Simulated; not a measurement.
The cell of BaTiO3 (P4mm). Origin of the cell: coordinates from a relaxation with the program, DFT, PBE, plane waves, PAW.

```
CELL_PARAMETERS angstrom
3.98611 0.00000 0.00000
0.00000 3.98611 0.00000
0.00000 0.00000 4.19804
ATOMIC_POSITIONS crystal
Ba 0.00000 0.00000 0.98956
Ti 0.50000 0.50000 0.47227
O 0.50000 0.50000 0.04051
O 0.50000 0.00000 0.52033
O 0.00000 0.50000 0.52033
```

Bond valence s = exp((R0 − d)/b), R0 fitted to published crystal structures with b = 0.37 Å, summed over all anions within 5 Å; R0 in Å: Ba2+–O 2.279; Ti4+–O 1.801.

**Calculate the bond-valence sums (anions within 5 Å).**

| site | x, y, z | formal valence | bond-valence sum | difference |
| --- | --- | --- | --- | --- |
| Ba1 | 0.000, 0.000, 0.990 | +2 | 2.49 | 0.49 |
| Ti1 | 0.500, 0.500, 0.472 | +4 | 3.51 | -0.49 |
| O1 | 0.500, 0.500, 0.041 | −2 | 2.09 | 0.09 |
| O2 | 0.500, 0.000, 0.520 | −2 | 1.95 | -0.05 |

The global instability index (root mean square of the differences over all atoms) is 0.31 v.u.: above 0.2, which by the usual rule of thumb marks a strained structure, or a parameter that doesn't suit the bond. Cells relaxed with PBE tend to have slightly long bonds, which would lower such sums; a cell held at other lengths needn't follow.

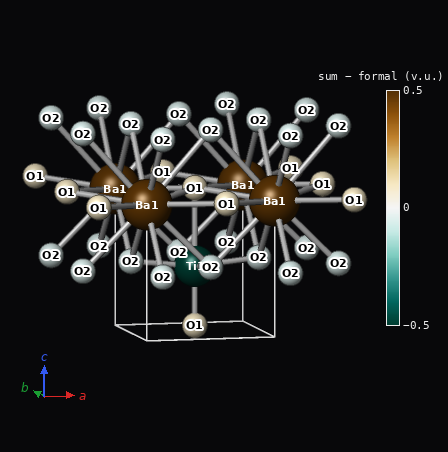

Atoms coloured by sum less the size of the formal valence, view slightly off an axis.

The PBE relaxation behind this (5 atoms in its input) took 35 s (wall time) on 2 threads of AMD EPYC 7R13 (Zen 3), with a peak memory of 0.56 GiB. The command was `dft run input.yaml --threads 2 --pin off --max-ram 29491MiB --backend cpu --events-out ev --progress --plain --runs-dir out`. The host was shared, so the time is rough. The program was a development build.
